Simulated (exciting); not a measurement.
## Energy of LaAs along an even scaling of the cell

System: LaAs (Fm-3m, 2 atoms in the cell).
Method: Kohn-Sham DFT of a periodic cell, PBE, all-electron LAPW+lo, shipped species files, no spin polarisation (exciting sodium).

The 6 runs differ only in the geometry, by an even scaling of the cell at fixed fractional positions. The structure derives from an entry of the Crystallography Open Database.

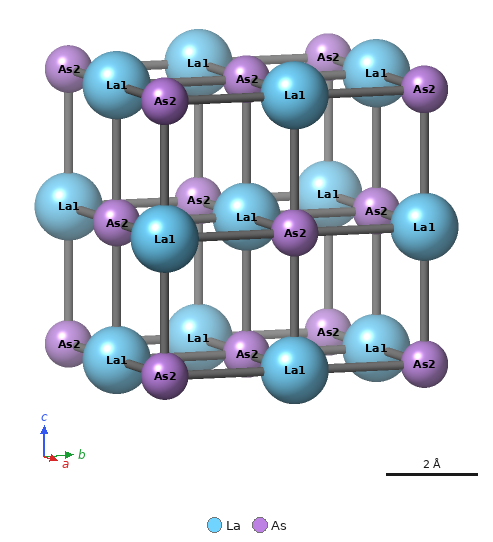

Figure 1. The structure of run 4 (ball-and-stick view of the cell 4 times as large as that of the calculation, set on its symmetry axes, seen slightly off an axis; atoms are numbered from 1 in the order of the input).

## Input of run 4
```
<input>
  <title>LaAs</title>
  <structure speciespath="./" tshift="false">
    <crystal scale="1">
      <basevect>0.000000000000 5.811852696287 5.811852696287</basevect>
      <basevect>5.811852696287 0.000000000000 5.811852696287</basevect>
      <basevect>5.811852696287 5.811852696287 0.000000000000</basevect>
    </crystal>
    <species speciesfile="La.xml" rmt="2.3">
      <atom coord="0.500000000000 0.500000000000 0.500000000000"/>
    </species>
    <species speciesfile="As.xml" rmt="2">
      <atom coord="0.000000000000 0.000000000000 0.000000000000"/>
    </species>
  </structure>
  <groundstate do="fromscratch" ngridk="8 8 8" rgkmax="9" gmaxvr="14" lmaxapw="10" lmaxmat="10" lmaxvr="8" xctype="GGA_PBE" stype="Fermi Dirac" swidth="0.00183747" nempty="16" ValenceRelativity="iora*" epsengy="1e-05" epspot="1e-05" maxscl="60" tforce="true" outputlevel="normal"/>
</input>
```

Command:
```bash
OMP_NUM_THREADS=1 exciting_smp
```

Lattice vectors (Å) and fractional positions of run 4:
```
   0.000000    3.075500    3.075500
   3.075500    0.000000    3.075500
   3.075500    3.075500    0.000000
La  0.500000  0.500000  0.500000
As  0.000000  0.000000  0.000000
```

Run 5 has the same physical settings and fractional positions; its lattice vectors (Å) are:
```
   0.000000    3.095868    3.095868
   3.095868    0.000000    3.095868
   3.095868    3.095868    0.000000
```

## Results, with one run withheld

| run | volume per atom (Å³) | free energy per atom, from the lowest run given (meV) |
| --- | --- | --- |
| 1 | 27.345 | 42.05 |
| 2 | 27.927 | 21.78 |
| 3 | 28.508 | 8.11 |
| 4 | 29.090 | 0.00 |
| 5 | 29.672 | ? |
| 6 | 30.836 | 8.13 |

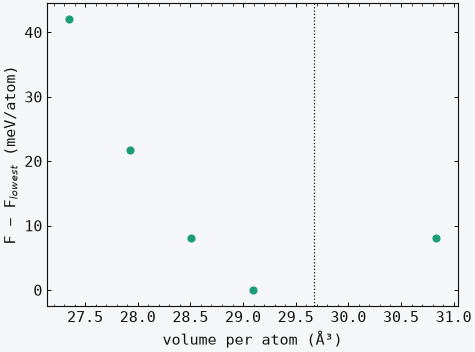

Figure 2. Free energy per atom of the runs given; the dotted line marks run 5.

Estimate the energy of run 5 from the others.

A cubic polynomial in V^(−2/3) (the Birch–Murnaghan form), fitted to the 5 runs given, misses them by at most 0.10 meV per atom. With x = V^(−2/3) − 0.10668 Å⁻², it reads F = 4.7521 + 6191.2 x + 1.3206e+06 x² − 1.1391e+07 x³ (meV per atom). At run 5 it gives −2.36 meV per atom, and the run itself gives −2.65. The fit has its minimum at 29.644 Å³ per atom, where V d²F/dV² gives 73.2 GPa: the bulk modulus at this level, since symmetry fixes the shape and the positions.

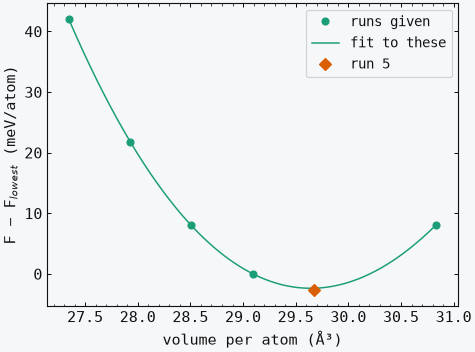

Figure 3. The fit and the withheld run.

## Some lines of the output (run 5)
```
[...]
 Absolute change in total energy   (target) :  0.288110E-03  ( 0.100000E-04)
 Total energy                               :    -10758.87520258
 Fermi energy                               :         0.27550292
 DOS at Fermi energy (states/Ha/cell)       :         5.48181357
 Absolute change in total energy   (target) :  0.226081E-04  ( 0.100000E-04)
 Total energy                               :    -10758.87520279
 Fermi energy                               :         0.27550293
 DOS at Fermi energy (states/Ha/cell)       :         5.48181217
 Absolute change in total energy   (target) :  0.213688E-06  ( 0.100000E-04)
 Total energy                               :    -10758.87520227
 DOS at Fermi energy (states/Ha/cell)       :         5.48181209
 Absolute change in total energy   (target) :  0.528018E-06  ( 0.100000E-04)
 Total energy                               :    -10758.87520119
 DOS at Fermi energy (states/Ha/cell)       :         5.48181234
```

Wall time of the runs with 2 atoms in the input: PBE single point, 4.2 min; PBE equation of state (5 runs), 3.6 to 5.4 min each. They ran on one thread of Arm Neoverse V1. The times give a sense of scale, and aren't a controlled comparison. The hosts were shared with other jobs, which can slow a run.
